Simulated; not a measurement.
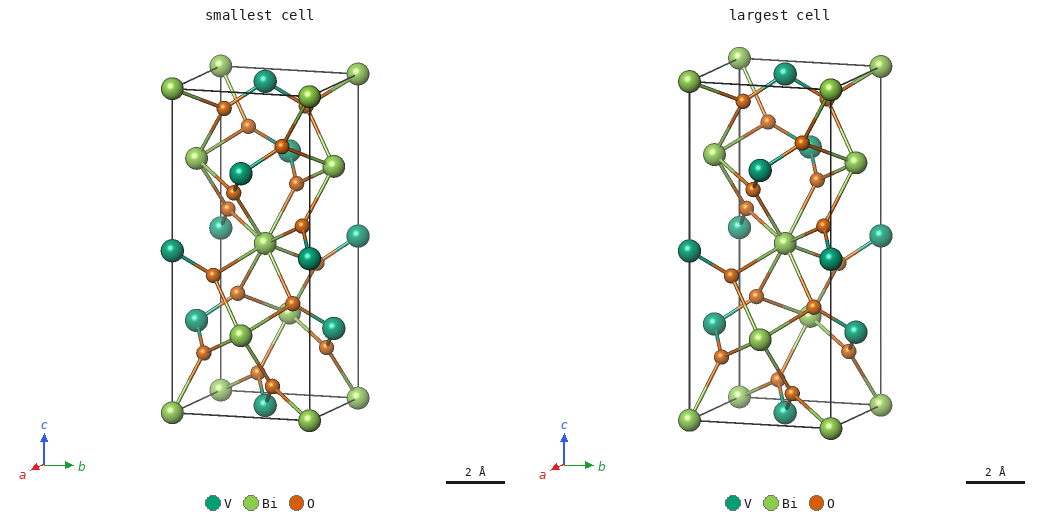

VBiO₄, space group I4₁/a (No. 88), relaxed (cell and atoms, zero pressure) with six functionals; the smallest and the largest of the relaxed conventional cells are drawn to one scale (sticks follow a distance rule). The start was a structure listed in the Materials Project. Other forms of this composition are known.

Alike in all runs: unnamed code; potentials built-in PAW; cutoff 420 eV; k mesh 7 × 7 × 7 on the run's cell of 12 atoms; occupations fermi-dirac, width 0.05 eV; collinear spin, ferromagnetic start; no spin-orbit coupling.

```tsv
level	volume (Å³/atom)	a (Å)	c (Å)	gap (eV)
RPBE	13.51	5.208	11.949	2.33
PBEsol	12.58	5.107	11.577	2.18
PBE	?	?	?	?
BLYP	13.56	5.218	11.949	2.32
LDA	12.21	5.063	11.432	2.12
revPBE	13.39	5.197	11.901	2.32
```

What does PBE give?

Answer. Volume 13.10 Å³/atom; a 5.166 Å; c 11.780 Å; gap 2.28 eV. That is between PBEsol and revPBE in volume.

Order the levels by the relaxed volume, smallest first.

Answer. LDA (12.21 Å³/atom), PBEsol (12.58 Å³/atom), PBE (13.10 Å³/atom), revPBE (13.39 Å³/atom), RPBE (13.51 Å³/atom), BLYP (13.56 Å³/atom). Rows within a few tenths of a per cent can't be told apart.

Gaps are the least found among the computed k-points; where the band edges lie elsewhere, the true gap is smaller, at times by an eV.

Caveat: the plane-wave basis is chosen anew once the cell has moved, so the energies of steps on either side of that aren't comparable; spin-orbit coupling is left out, which shifts the gaps of compounds of heavy elements; semilocal functionals give gaps below the measured ones.

Wall times with 12 atoms in the input: PBEsol cell relaxation, 2.1 min; LDA cell relaxation, 2.7 min; PBE cell relaxation, 2.7 min; RPBE cell relaxation, 3.1 min; revPBE cell relaxation, 3.6 min; BLYP cell relaxation, 3.8 min. They ran on 4 threads of Arm Neoverse V2. Launch command: `dft run input.yaml --threads 4 --pin off --max-ram 11264MiB --backend cpu --events-out ev --progress --plain --runs-dir out`. This isn't a like-for-like benchmark. The hosts were shared, and the program was a development build.
